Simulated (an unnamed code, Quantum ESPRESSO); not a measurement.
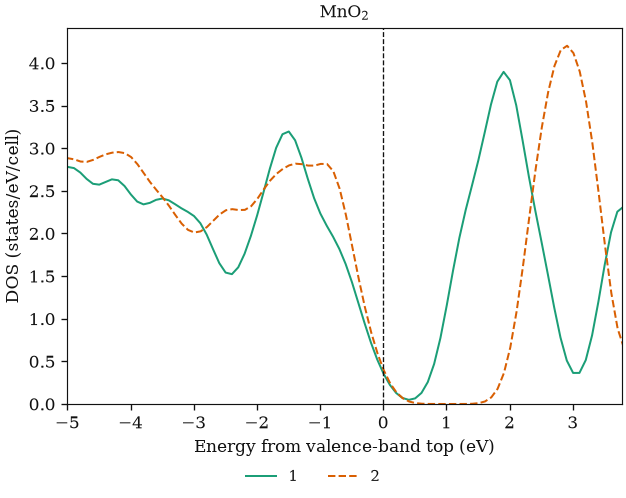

Total densities of states of MnO2, space group R-3m (No. 166), 3 atoms in the primitive cell (a = 2.857 Å, c = 13.752 Å (hexagonal axes)), by two methods on the same cell. The DOS curves are built from the levels of the k mesh with Gaussians 0.55 eV wide, which also blur the band edges; ripples of that width can come from the mesh. Each is counted from its own valence-band top.

Question: Which curve is which? The methods: r2SCAN (unnamed-code LAPW), PBEsol (Quantum ESPRESSO).

Answer: 1 is PBEsol (Quantum ESPRESSO); 2 is r2SCAN (unnamed-code LAPW). PBEsol (Quantum ESPRESSO) gives a gap of 0.77 eV and r2SCAN (unnamed-code LAPW) gives a gap of 1.99 eV.

Settings. PBEsol (Quantum ESPRESSO): GBRV 1.5 PBEsol, collinear spin, ferromagnetic start, no spin-orbit coupling, 11×11×11 k mesh, 612 eV cutoff, Fermi-Dirac smearing of 0.05 eV (Quantum ESPRESSO). r2SCAN (unnamed-code LAPW): all-electron LAPW, collinear spin, ferromagnetic start, no spin-orbit coupling, 11×11×11 k mesh, Fermi-Dirac smearing of 0.05 eV (unnamed code).

Gaps are the smallest over all k points computed. The two runs differ in program as well. The run ends ferromagnetic, with 3.00 μB a cell. A cell with one magnetic atom can't hold antiferromagnetic order, which such compounds often take. LDA, GGA and most meta-GGA functionals understate gaps. Most measured crystals of this composition in the Crystallography Open Database have another space group (No. 136). An odd mesh through Γ misses points on the zone boundary, where band edges often lie.

Wall-clock times with 3 atoms in the input: r2SCAN band structure in the unnamed code, 20 s on 4 threads of Intel Xeon 6975P-C (Granite Rapids). The hosts were shared, and the unnamed code was a development build. The version of Quantum ESPRESSO was 7.5.
